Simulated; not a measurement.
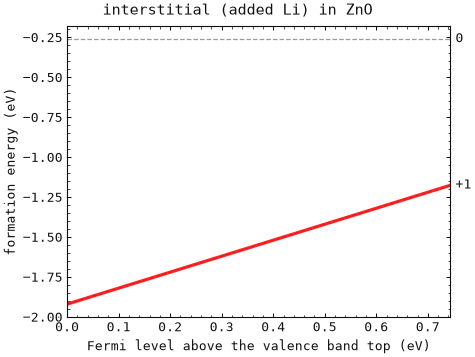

Formation energy of each charge state against the Fermi level for interstitial (added Li) in ZnO. The thick line follows the lowest charge state; the axis spans the host's computed gap.

Charge +1 is the lowest at every Fermi level in the gap, so no transition level lies inside it. The lowest state is +1 at the valence band top, +1 at mid-gap and +1 at the conduction band bottom, 0.74 eV higher. With the Fermi level at mid-gap the formation energy is −1.5 eV against the elements' standard states.

Calculation: charge states of a point defect in a periodic supercell, each relaxed, energies over the elements' standard states with the Fermi level at the host's valence band top, point-charge and potential alignment terms added, no band filling term, levels over that top; plane waves with PAW datasets; energies extrapolated to zero smearing. Level: PBE, allowed.

- host atoms in supercell: 48
- wave cutoff: 420 eV
- k mesh: 2×2×2
- occupations: Gaussian
- smearing width: 0.01 eV
- k shift: (0, 0, 0) (mesh steps)
- start displacement: 0 Å
- defect kind: interstitial
- added element: Li
- defect place: (0, 0, 0.2083) (fraction of the host cell vector)
- host gap: 0.744 eV
- static dielectric xx yy zz: (10.55, 10.55, 11.59)

Cell as given: a = 3.279 Å, b = 3.279 Å, c = 5.293 Å, α = 90.00°, β = 90.00°, γ = 120.00°; 4 atoms.

Note: bands overlap; charged cell in a neutralising background; coarse k mesh; narrow smearing for a metal; small supercell; starting moments lost; symmetry that the supercell leaves at the site kept.

Wall time of the runs: PBE single point (48 atoms), 20 s; PBE relaxation (2 runs, 49 atoms), 72 s to 5.4 min each. They ran on 4 threads of Arm Neoverse V1. Launch command: `dft run input.yaml --threads 4 --pin off --max-ram 8192MiB --backend cpu --events-out ev --progress --plain --runs-dir out`. This isn't a like-for-like benchmark. The machines were shared with other jobs. The program was a development build.
